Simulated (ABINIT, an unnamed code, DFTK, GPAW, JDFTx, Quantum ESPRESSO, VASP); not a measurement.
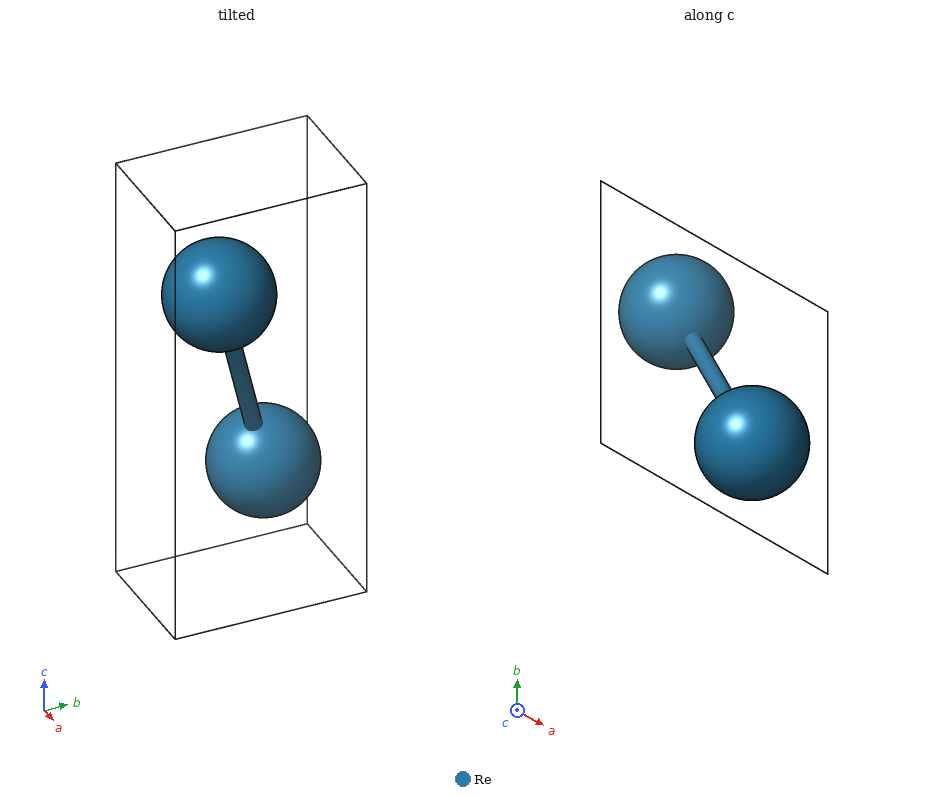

Re, hexagonal close-packed (Mg type), space group P6₃/mmc (No. 194), a = 2.761 Å, b = 2.761 Å, c = 4.458 Å, α = 90.00°, β = 90.00°, γ = 120.00° (14.71 Å³/atom). This ball-and-stick model is shown slightly off an axis and along the c axis. Thin lines show the conventional unit cell, with boundary atoms drawn in all their periodic places. The cell is a structure as deposited in the Crystallography Open Database.

The cell was scaled uniformly, at fixed shape and fractional positions, in eight programs or potential sets. Alike in all runs: functional PBE; k mesh 11 × 11 × 6 on the run's cell of 2 atoms; occupations fermi-dirac, width 0.05 eV; no spin polarisation; no spin-orbit coupling.

Energies from VASP (PBE potentials, release 64 Re):

| volume (Å³/atom) | E − E(lowest point) (meV/atom) |
| --- | --- |
| 13.831 | 108.15 |
| 14.125 | 55.78 |
| 14.420 | 21.51 |
| 14.714 | 3.46 |
| 15.008 | 0.00 |
| 15.303 | 9.61 |
| 15.597 | 30.93 |

> Fit a third-order Birch-Murnaghan equation of state to these points.

V0 = 14.93 Å³/atom, B0 = 371 GPa and B0′ = 4.5. V0 lies 1.5 % above the volume of the cell as given.

The same fit in all programs:

| program | V0 (Å³/atom) | B0 (GPa) | B0′ |
| --- | --- | --- | --- |
| VASP (PBE potentials, release 64 Re) | 14.93 | 371 | 4.5 |
| GPAW (PAW data 1.2.1) | 14.93 | 363 | 4.4 |
| unnamed code (unnamed-code PAW soft_1) | 14.95 | 363 | 4.4 |
| unnamed-code LAPW (all-electron) | 14.96 | 362 | 4.4 |
| ABINIT (JTH PAW PBE v2.0) | 14.96 | 365 | 4.3 |
| Quantum ESPRESSO (SSSP 1.3 efficiency) | 14.95 | 364 | 4.4 |
| DFTK (PseudoDojo 0.4.1 standard) | 14.94 | 364 | 4.4 |
| JDFTx (PseudoDojo 0.5 standard) | ? | ? | ? |

> What does JDFTx (PseudoDojo 0.5 standard) give?

V0 = 14.95 Å³/atom, B0 = 364 GPa and B0′ = 4.4. The other rows span 14.93 to 14.96 Å³/atom and 362 to 371 GPa.

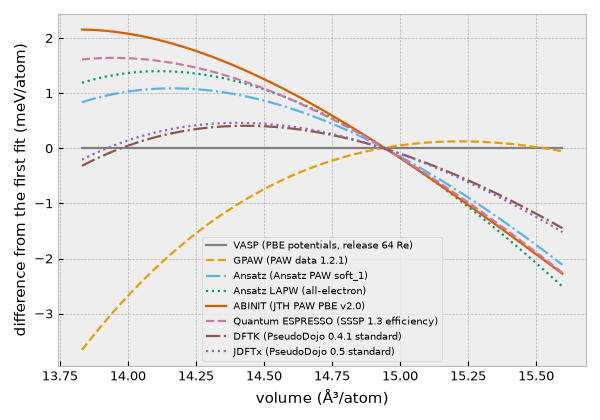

Each fitted curve, counted from its own minimum, less that of VASP (PBE potentials, release 64 Re). With one functional throughout, the spread comes from potentials, basis sets and numerical settings; B0′ is uncertain by a few tenths over so narrow a range.

Caveat: the cell was scaled at fixed shape and fractional positions, which overstates the stiffness of a crystal with free parameters, most of all of layers and chains; spin-orbit coupling is left out, which matters for Re, if less for volumes and forces than for levels.

Wall-clock times with 2 atoms in the input, where recorded: PBE equation of state in the unnamed code (2 runs), 8.9 s to 8.1 min each on one thread. The times give a sense of scale. The hosts were shared with other jobs. The unnamed code was a development build. The version of Quantum ESPRESSO was 7.5.
